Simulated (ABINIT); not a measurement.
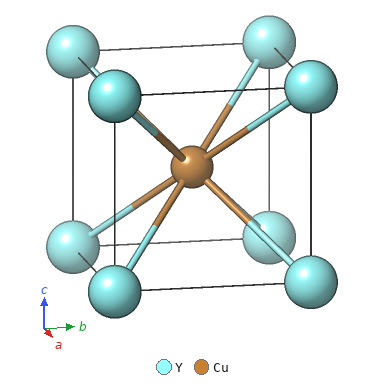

System: YCu, space group Pm-3m (No. 221). The picture shows the conventional cell.

Starting cell:
```
CELL_PARAMETERS angstrom
3.45812 0.00000 0.00000
0.00000 3.45812 0.00000
0.00000 0.00000 3.45812
ATOMIC_POSITIONS crystal
Y 0.00000 0.00000 0.00000
Cu 0.50000 0.50000 0.50000
```

How it was computed, with ABINIT 10.8.3: plane-wave DFT, no spin polarisation; energies at scaled volumes of the given cell, shape and fractions fixed, counted from the fit's minimum, third-order Birch-Murnaghan fit. Level: PBE.

| setting | value |
| --- | --- |
| k mesh | 8×8×8 |
| occupations | Fermi–Dirac |
| smearing width | 0.05 eV |
| potentials | JTH PAW PBE v2.0 |
| wave cutoff | 707.5 eV |
| program settings | ecut fine grid 1306.15 eV |

Describe the result: the energy and pressure against volume. The volume takes the values 19.44, 19.85, 20.26, 20.68, 21.09, 21.50, 21.92 Å³/atom.

A third-order Birch–Murnaghan fit gives V0 = 21.07 Å³/atom, B0 = 69.5 GPa and B′ = 3.8. The energy is 31.20 meV/atom at volume 19.44 Å³/atom and 6.93 meV/atom at 21.92 Å³/atom; the lowest computed point is at volume 21.09 Å³/atom (0.00 meV/atom), and no other minimum shows. The pressure falls from 6.57 GPa at volume 19.44 Å³/atom to −2.55 GPa at 21.92 Å³/atom, and changes sign near 21.06 Å³/atom.

| volume (Å³/atom) | energy (meV/atom) | pressure (GPa) |
| --- | --- | --- |
| 19.44 | 31.20 | 6.57 |
| 19.85 | 16.87 | 4.62 |
| 20.26 | 7.12 | 2.91 |
| 20.68 | 1.61 | 1.33 |
| 21.09 | 0.00 | −0.12 |
| 21.50 | 1.91 | −1.39 |
| 21.92 | 6.93 | −2.55 |

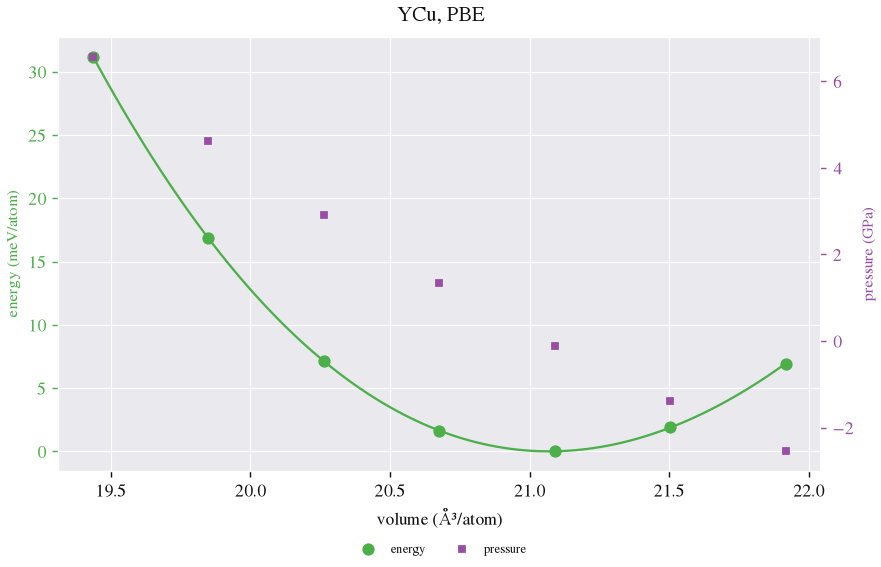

Note: pressures at fixed basis lie under the slope of the energies.

Timing: the PBE equation of state behind this (2 atoms in its input) took 4.9 min (wall time) on one thread of Arm Neoverse V1. Launch command: `abinit run.abi > log 2>&1`. The host was shared with other jobs.
